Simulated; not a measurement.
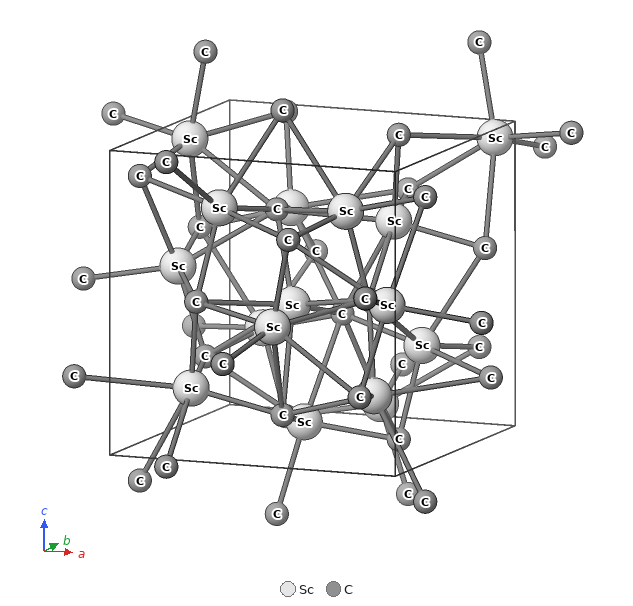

The figure gives a ball-and-stick picture of the atoms, viewed slightly off an axis. The parallelepiped is the conventional unit cell. Some atoms of the next cells are drawn as well.

The box has a = 7.21 Å, b = 7.21 Å, c = 7.21 Å, α = 90.00°, β = 90.00°, γ = 90.00°.

The composition is Sc4C3.

Q: State the lattice type.

A: Body-centred cubic.

Q: How many neighbours does Sc have, and of what kind?

A: Each Sc has six C at about 2.3 to 2.8 Å.

Q: What kind of network do the bonds form?

A: The bonds build a three-dimensional framework.

Starting structure: a structure listed in the Materials Project. Earlier steps of the study may have refined or changed the cell and positions. An electronic-structure calculation with the program was run on it.

The run behind this (14 atoms in its input) took 35 s on one thread of Intel Xeon Platinum 8488C (Sapphire Rapids), with a peak memory of 0.92 GiB. The host was shared with other jobs. The program was a development build.
